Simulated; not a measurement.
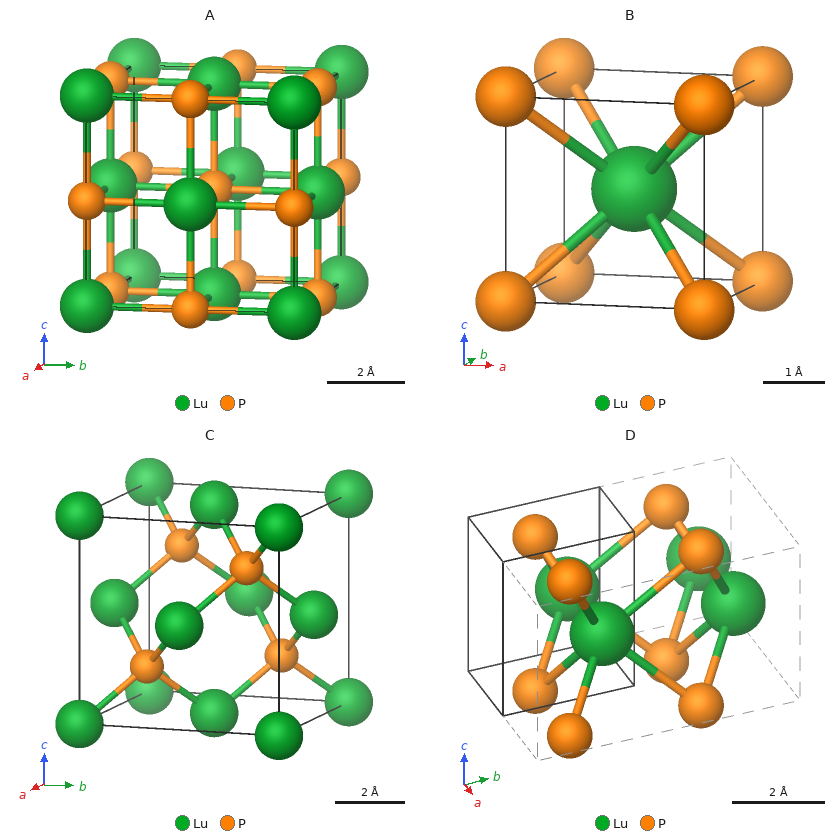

Four structures of LuP, each relaxed to rest (conventional cells in solid outline, small ones repeated, each panel with its own scale). Method: DFT PBE, scalar-relativistic, plane waves, PAW, without spin polarisation.

**Give the type and space group of each panel.**

A: rock salt (NaCl type), Fm-3m; B: caesium chloride (CsCl, B2) type, Pm-3m; C: zinc blende (sphalerite type), F-43m; D: tungsten carbide (WC) type, P-6m2.

**Rank them by energy, lowest first.**

A, then D (+346 meV/atom), C (+534 meV/atom) and B (+591 meV/atom), energies at zero smearing.

**Collect the results in a table.**

| panel | structure | E − E(lowest) (meV/atom) | volume (Å³/atom) | gap (eV) |
| --- | --- | --- | --- | --- |
| A | Fm-3m | 0 | 21.1 | metal |
| D | P-6m2 | 346 | 22.0 | metal |
| C | F-43m | 534 | 29.2 | 1.69 |
| B | Pm-3m | 591 | 19.7 | metal |

Some of these may be structure types tried for this composition rather than known phases, and the most stable form need not be among them. Gaps are taken on the k-mesh, the band path or extra points of each run.

Wall-clock times with 2 atoms in the input: PBE cell relaxation (3 runs), 34 s to 2.8 min each on one thread; PBE elastic-constant run, 97 s on 2 threads. They ran on various Arm Neoverse and Intel Xeon processors. The times give a sense of scale, and aren't a controlled comparison. The hosts were shared with other jobs. The program was a development build.
